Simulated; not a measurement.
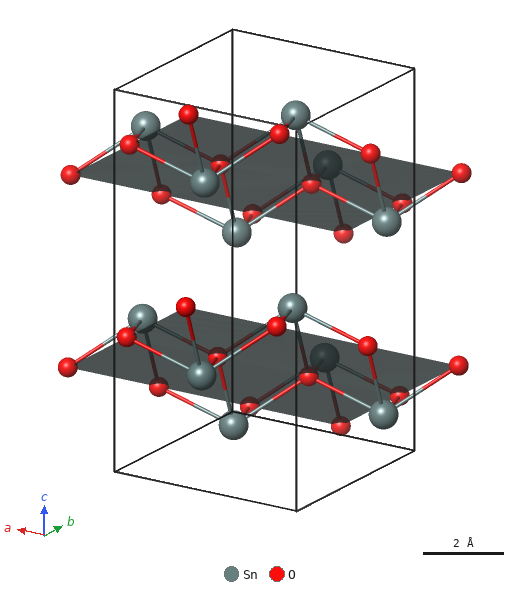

The image is a polyhedral drawing of a crystal, viewed from a general direction. The parallelepiped is the conventional unit cell. Some neighbours outside the box are added.

Explain the picture.

- Chemical formula SnO.
- Its lattice is base-centred orthorhombic, its space group Cmce (No. 64).
- Counting shared atoms by their share gives 8 Sn, 8 O, or 16 atoms.
- Sn is linked to four O at about 2.3 Å. O sits among four Sn in a distorted tetrahedral arrangement at about 2.3 Å.
- The bonds build SnO layers parallel to (001).

The model was built from a structure listed in the Materials Project. Earlier steps of the study, as a rule a relaxation of our own, may have changed the cell and positions, so they can lie some per cent off the listed ones. It went into a calculation with the program.

Cost: the PBE single point behind this (8 atoms in its input) took 32 s on 2 threads of Intel Xeon at 2.5 GHz (Skylake/Cascade Lake), with a peak memory of 0.65 GiB. The host was shared, so the time is rough. The program was a development build.
